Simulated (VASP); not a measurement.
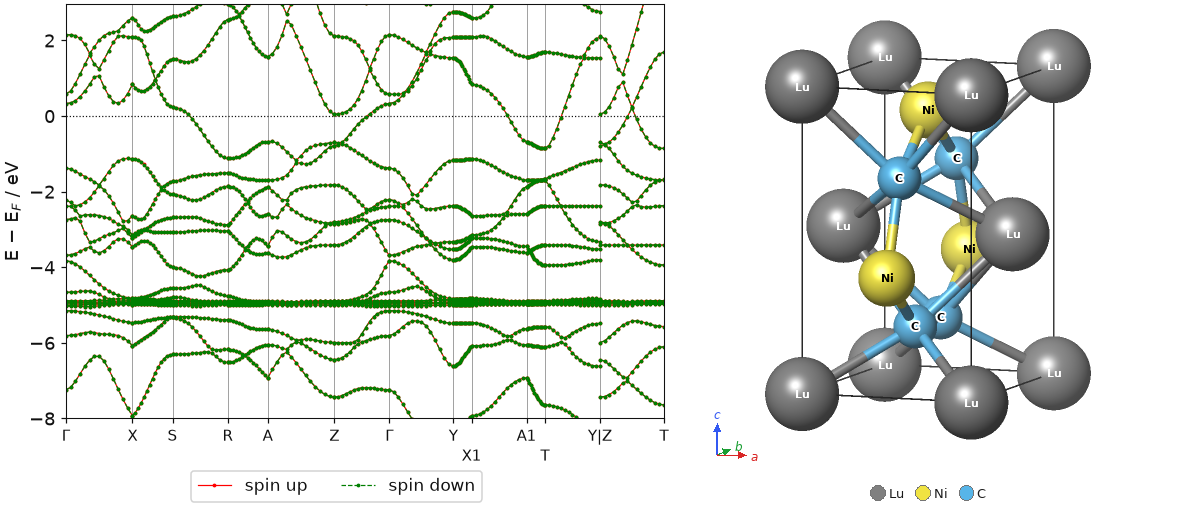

Band structure, beside the structure. Energies are counted from the Fermi level.

This input was run:

INCAR:
```
ALGO = Normal
EDIFF = 1E-7
ENCUT = 520
GGA = RP
ISIF = 2
ISMEAR = -1
ISPIN = 2
LASPH = True
LCHARG = False
LMAXMIX = 4
LORBIT = 11
LREAL = False
LWAVE = False
MAGMOM = 0 1 0 0
NELM = 150
PREC = Accurate
SIGMA = 0.05
```

KPOINTS:
```
k-points
0
Gamma
  8 8 8
```

POSCAR:
```
LuNiC2
1.0
    3.4477031900      0.0000000000      0.0000000000
    0.0000000000      2.2283648400      2.9569991500
    0.0000000000     -2.2283648400      2.9569991500
Lu Ni C
1 1 2
Direct
    0.0000000000      0.9982328700      0.9982328700
    0.5000000000      0.3889052300      0.3889052300
    0.5000000000      0.5447908500      0.8530720600
    0.5000000000      0.8530720600      0.5447908500
```

KPOINTS_OPT:
```
path GXSRAZGYX1A1TY,ZT
15
line-mode
reciprocal
 0.0000000000  0.0000000000  0.0000000000  G
 0.0000000000  0.3919744530 -0.3919744530  X

 0.0000000000  0.3919744530 -0.3919744530  X
 0.0000000000  0.0000000000 -0.5000000000  S

 0.0000000000  0.0000000000 -0.5000000000  S
-0.5000000000  0.0000000000 -0.5000000000  R

-0.5000000000  0.0000000000 -0.5000000000  R
-0.5000000000  0.3919744530 -0.3919744530  A

-0.5000000000  0.3919744530 -0.3919744530  A
-0.5000000000  0.0000000000  0.0000000000  Z

-0.5000000000  0.0000000000  0.0000000000  Z
 0.0000000000  0.0000000000  0.0000000000  G

 0.0000000000  0.0000000000  0.0000000000  G
 0.0000000000 -0.5000000000 -0.5000000000  Y

 0.0000000000 -0.5000000000 -0.5000000000  Y
 0.0000000000 -0.3919744530 -0.6080255470  X1

 0.0000000000 -0.3919744530 -0.6080255470  X1
-0.5000000000 -0.3919744530 -0.6080255470  A1

-0.5000000000 -0.3919744530 -0.6080255470  A1
-0.5000000000 -0.5000000000 -0.5000000000  T

-0.5000000000 -0.5000000000 -0.5000000000  T
 0.0000000000 -0.5000000000 -0.5000000000  Y

-0.5000000000  0.0000000000  0.0000000000  Z
-0.5000000000 -0.5000000000 -0.5000000000  T
```

System: LuNiC₂, space group Amm2 (No. 38), 4 atoms in the primitive cell.

Computed with VASP: RPBE, VASP PAW PBE potentials, release 64 (Lu, Ni, C), collinear spin, ferromagnetic start that ends with little or no moment, no spin-orbit coupling, 8×8×8 k mesh, 520 eV cutoff, Fermi-Dirac smearing of 0.05 eV.

> Metal, semiconductor or insulator?

A metal: 1 spin-up and 1 spin-down bands cross the Fermi level along this path.

> Which levels at Γ lie nearest to the Fermi level?

At Γ the nearest levels lie 1.38 eV below and 0.33 eV above the Fermi level.

The PAW data sets were made with another functional. Spin-orbit coupling is left out, which matters for Lu. Semilocal functionals put the filled 4f levels of Lu too high. The cell is at 9 GPa in this functional. The cell is a database's computed one. In reduced coordinates of the cell that was run, X is (0, 0.392, −0.392), S is (0, 0, −0.5), R is (−0.5, 0, −0.5), A is (−0.5, 0.392, −0.392), Z is (−0.5, 0, 0), Y is (0, −0.5, −0.5), X1 is (0, −0.392, −0.608), A1 is (−0.5, −0.392, −0.608) and T is (−0.5, −0.5, −0.5).

The RPBE band structure behind this (4 atoms in its input) took 6.5 min of wall time on one MPI rank of Intel Xeon Platinum 8488C (Sapphire Rapids). The command was `mpirun -np 1 vasp_std > vasp.out`. The host was shared with other jobs, which can slow a run.
